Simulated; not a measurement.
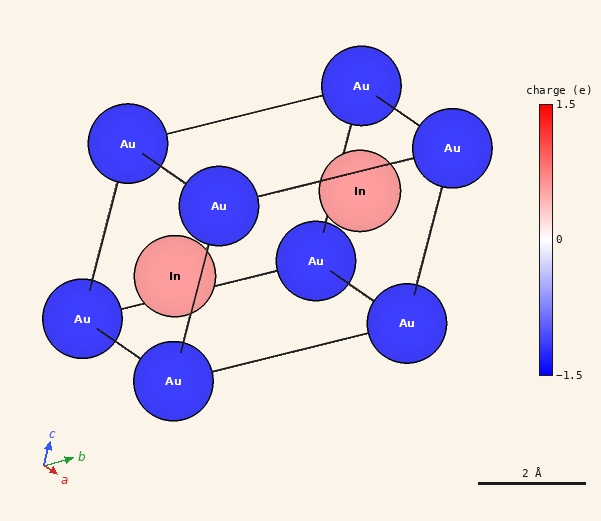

Crystal structure, spheres-only style, seen slightly off an axis. The frame is the simulation cell; atoms at its boundary are shown with their periodic copies. The atoms of this In$_{2}$Au cell are coloured by their Bader charge.

Electronic-structure method: DFT r2SCAN, scalar-relativistic, plane waves, PAW. Parameters: an energy cutoff of 500 eV, k-point mesh 12×12×12, Gaussian smearing of 0.1 eV, no spin polarisation.

**Which element is the most positive, and which the most negative?**

Most positive: In; most negative: Au. Charges: about In +0.6 e; Au -1.1 e.

The structure was taken from a structure as deposited in the Crystallography Open Database. Earlier steps of the study, as a rule a relaxation of our own, may have changed the cell and positions, so they can lie some per cent off the listed ones. The program was used for an electronic-structure calculation on it.

Cost: a run of the r2SCAN single point behind this (3 atoms in its input) took 78 s of wall time on one thread of Arm Neoverse V1, with a peak memory of 0.68 GiB. The host was shared, and the program was a development build.
